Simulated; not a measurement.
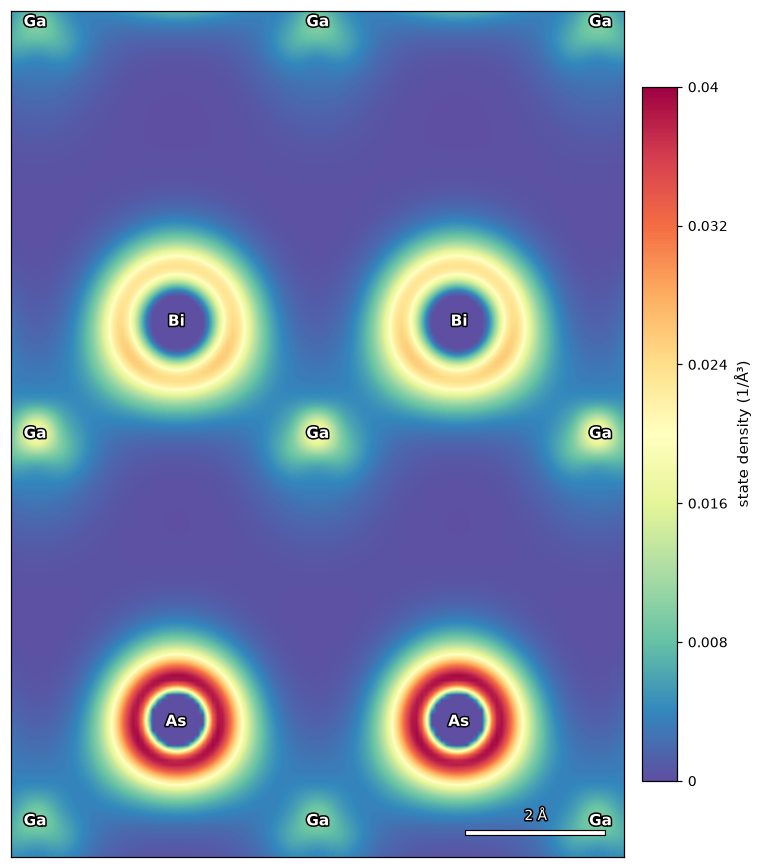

Ga₄BiAs₃. Density of the Kohn–Sham states from −12.6 to −10.4 eV about the Fermi level (a separate group of bands), scaled to one electron a cell: a map on the (010) plane of the conventional cell.

Space group Amm2; the calculation finds a residual pressure of about −3 GPa at this fixed cell. No gap opens at this level; semilocal functionals can close small gaps. Spin-orbit coupling, left out here, splits and shifts the levels of such heavy elements, by tenths of an eV up to several eV. The cell comes from a database of computed structures, not from a measurement.

Theory: DFT PBEsol, scalar-relativistic, plane waves, PAW.

In a PAW calculation such maps are meaningful between the atoms, not at the nuclei.

What is the character of these states?

Answer. Löwdin projections on the PAW files' atomic orbitals give As 4s (50 %), Ga 4p (20 %) and Bi 6s (15 %).
In space (atomic cells sized by Bader volumes) the density divides as As about 60 %, Bi about 20 % and Ga about 20 %.
The group holds 8 electrons when full, in the cell of the calculation (8 atoms).

The run took 94 s on 2 threads of Arm Neoverse N1, with other jobs on the host, peak memory 0.86 GiB.
